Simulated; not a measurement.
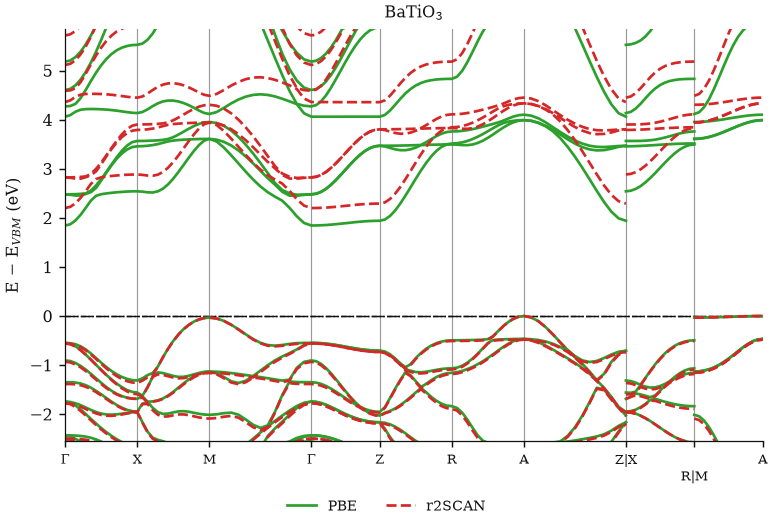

Band structures of BaTiO$_{3}$, space group P4mm, 5 atoms in the cell, by two methods on the same cell. Each is counted from its own valence-band top.

How do the methods compare?

Answer. PBE gives a gap of 1.84 eV along the path and r2SCAN gives a gap of 2.20 eV along the path.

Settings. PBE: DFT PBE, scalar-relativistic, plane waves, PAW, no spin polarisation, 8×8×8 k mesh, 420 eV cutoff. r2SCAN: DFT r2SCAN, scalar-relativistic, plane waves, PAW, spin-polarised, 8×8×8 k mesh, 500 eV cutoff, Gaussian smearing of 0.02 eV.

Run times: of two timed runs behind this (inputs of 5 atoms), the shorter needed 55 s of wall time and the longer 2.7 min, on 2 threads of Arm Neoverse V1. The hosts were shared, and the program was a development build.
